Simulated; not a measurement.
Consider this structure.

```xyz
24
Lattice="7.8816 0.0000 0.0000 0.0000 8.3339 0.0000 0.0000 0.0000 4.4637" Properties=species:S:1:pos:R:3 pbc="T T T"
Si    7.3746    2.8375    4.4422
Si    3.4338    1.3294    2.2104
Si    4.4478    2.8375    4.4422
Si    0.5070    1.3294    2.2104
O     0.0000    0.0000    1.4279
O     4.5017    1.6145    3.3889
O     1.9704    1.1478    2.8758
O     3.3800    2.5524    1.1571
O     5.9112    3.0192    0.6440
O     0.5608    2.5524    1.1571
O     3.9408    0.0000    1.4279
O     7.3208    1.6145    3.3889
Si    7.3746    7.0045    2.2104
Si    3.4338    5.4964    4.4422
Si    4.4478    7.0045    2.2104
Si    0.5070    5.4964    4.4422
O     0.0000    4.1669    3.6598
O     4.5017    5.7815    1.1571
O     1.9704    5.3147    0.6440
O     3.3800    6.7194    3.3889
O     5.9112    7.1861    2.8758
O     0.5608    6.7194    3.3889
O     3.9408    4.1669    3.6598
O     7.3208    5.7815    1.1571
```

> What does this file describe?

The structure is one of SiO2. It is base-centred orthorhombic, space group Ama2 (No. 40). With Z = 8, the cell contains 8 Si, 16 O. The polyhedra are SiO4 tetrahedra; they share corners. Each Si atom is coordinated by four O in a tetrahedral arrangement at 1.61 to 1.62 Å. O is linked to two Si in a bent arrangement at 1.61 to 1.62 Å. The bonds build a three-dimensional framework.

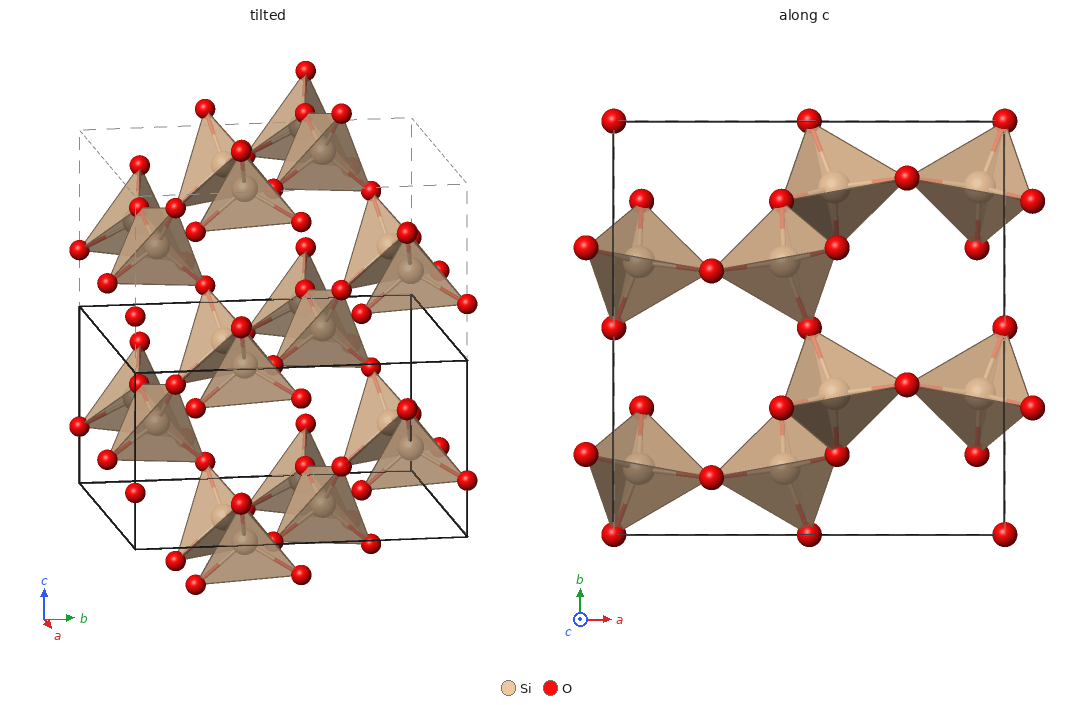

This polyhedral model is shown slightly off an axis and along the c axis. A 1×1×2 array of cells is drawn; the conventional unit cell has the solid edges. Some neighbours outside the box are added.

The structure comes from a structure listed in the Materials Project. Earlier steps of the study, as a rule a relaxation of our own, may have changed the cell and positions, so they can lie some per cent off the listed ones. An electronic-structure calculation with the program was run on it.

At this level of theory the run's own cell isn't at rest (compressed, at 10 GPa), so its distances can differ from those at equilibrium, the more so the softer the solid.

Timing: the run behind this (12 atoms in its input, 3 SCF iterations) took 58 s of wall time on 2 threads of Arm Neoverse V2, with a peak memory of 0.46 GiB. Launch command: `dft run input.yaml --threads 2 --pin off --max-ram 5120MiB --backend cpu --events-out ev --progress --plain --runs-dir out`. The host was shared, and the program was a development build.
